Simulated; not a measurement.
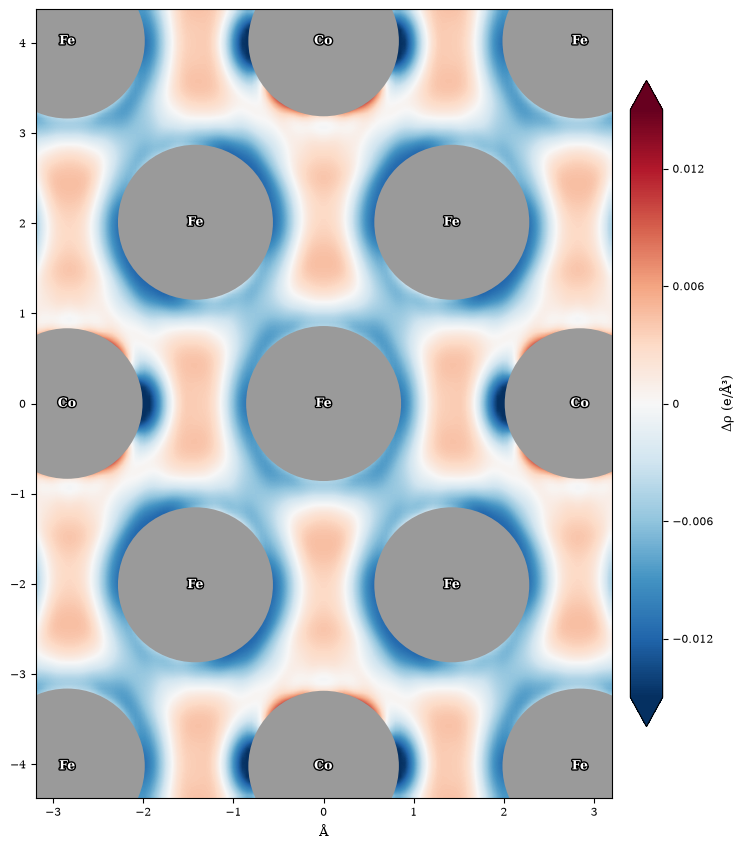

Fe7Co: difference of two self-consistent densities at the same geometry, ρ(r2SCAN) − ρ(PBE), on the (110) plane of the conventional cell. Grey discs cover the cores, where the PAW densities can't be compared. Cores are masked to 0.9 Å (Fe) and 0.8 Å (Co).

Space group Im-3m; spin-polarised. r2SCAN tends to overestimate the moments of metals. The cell comes from a database of computed structures, not from a measurement.

Both runs: unnamed code, scalar-relativistic, plane waves and PAW, same cutoff, k-points and PAW files (made with PBE).

> How does the change of level move the electrons?

Against PBE, and outside the masked cores, the largest gain, 0.006 e/Å³, lies 1.5 Å from an iron nucleus, and the largest loss lies at the edge of the masked core of Co. Bader charges are Fe −0.01 to +0.06 and Co −0.19 e with PBE and Fe −0.01 to +0.07 and Co −0.26 e with r2SCAN. Among metals such charges hang on how the charge between the atoms is shared out. At this volume the pressure is 0 GPa with PBE and 0 GPa with r2SCAN. The integrated |spin density| goes from 19.4 to 22.4 μB in the cell of the calculation, and part of the map comes from this change.

Run times: 4.3 min (r2SCAN) and 2.5 min (base cell), on 2 threads of Arm Neoverse N1, with other jobs on the host.
